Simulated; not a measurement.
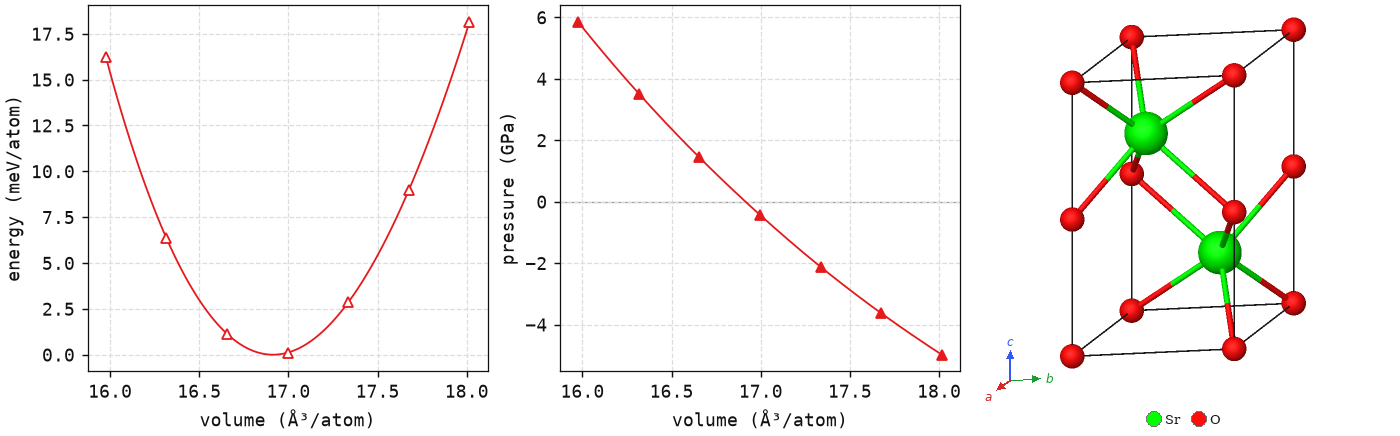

How it was computed, with an electronic-structure code: plane-wave DFT, no spin polarisation; energies at scaled volumes of the given cell, shape and fractions fixed, counted from the fit's minimum, third-order Birch-Murnaghan fit. Level: r2SCAN.

| setting | value |
| --- | --- |
| k mesh | 9×9×5 |
| occupations | Fermi–Dirac |
| smearing width | 0.05 eV |
| potentials | built-in PAW |
| wave cutoff | 500 eV |
| density cutoff | 2000 eV |

Starting cell:
```yaml
crystal:
  lattice:
    - [3.55329, 0.00000, 0.00000]
    - [-1.77664, 3.07724, 0.00000]
    - [0.00000, 0.00000, 6.21730]
  atoms:
    - { symbol: Sr, position: [0.66667, 0.33333, 0.75000] }
    - { symbol: Sr, position: [0.33333, 0.66667, 0.25000] }
    - { symbol: O, position: [0.00000, 0.00000, 0.50000] }
    - { symbol: O, position: [0.00000, 0.00000, 0.00000] }
```

Figure. Energy and pressure against volume for SrO, space group P6_3/mmc (No. 194). The conventional cell is drawn beside the plot.

A third-order Birch–Murnaghan fit gives V0 = 16.91 Å³/atom, B0 = 90.6 GPa and B′ = 4.3. The energy is 16.26 meV/atom at volume 15.98 Å³/atom and 18.13 meV/atom at 18.02 Å³/atom; the lowest computed point is at volume 17.00 Å³/atom (0.11 meV/atom). The pressure falls from 5.85 GPa at volume 15.98 Å³/atom to −4.98 GPa at 18.02 Å³/atom, and changes sign near 16.92 Å³/atom.

Note: the atomic fractions, and in a volume scan the shape, are frozen while scaling, which makes layered, chain and framework solids too stiff.

Timing: a run of the r2SCAN equation of state behind this (4 atoms in its input) took 27 s of wall time on one thread of Intel Xeon at 2.3 GHz. The host was shared with other jobs. The program was a development build.
